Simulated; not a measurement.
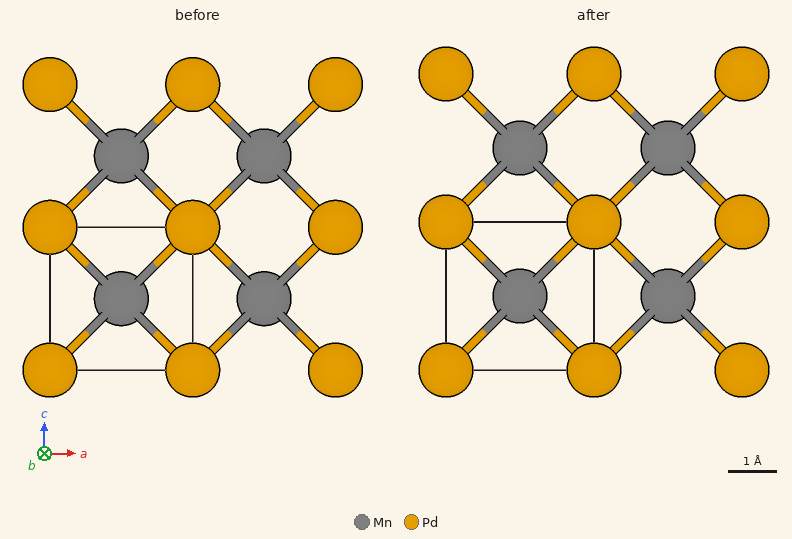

The structure of crystalline MnPd (a generated structure, set up in Pm-3m) (coarse preliminary run) before (left) and after (right) a relaxation, at one scale.

A ball-and-stick model of the cell of the calculation, repeated 2 × 1 × 2 with one cell outlined, seen along the b axis.

Case: Ti → Mn on all its sites, cell and atoms relaxed.

These are results of an electronic-structure code, DFT r2SCAN, scalar-relativistic, plane waves, PAW, not measurements. Settings: plane-wave cutoff 500 eV; k-point mesh 6 × 6 × 6; occupations gaussian; smearing width 0.1 eV; collinear spin; cell and atoms relaxed; force threshold 0.05 eV/Å; at most 60 steps.

### What changed between the two?

The energy falls by 0.166 eV per cell of the calculation in 2 accepted moves (3 points after the start). All forces vanish by symmetry, so only the cell relaxes. Pressure: 19.46 GPa at the start and −0.20 GPa at the end. At 1 point the geometry stayed and the basis and grid were re-selected for the new cell (energy shift of 5.2 meV per cell of the calculation at most each time). No atom moves by more than 0.005 Å relative to the cell. Cell: a = b = c 3.003 → 3.114 Å (+3.7 %). Volume +11.5 %. Among the contacts that change: Mn–Pd 2.600 → 2.697 Å. The space group stays Pm-3m (No. 221).

Cost: the r2SCAN cell relaxation behind this (2 atoms in its input) needed 11 s (wall time) on one thread (processor not recorded). The command was `dft run input.yaml --threads 1 --pin off --max-ram 1331MiB --backend cpu --events-out ev --progress --plain --runs-dir out`. The program was a development build.
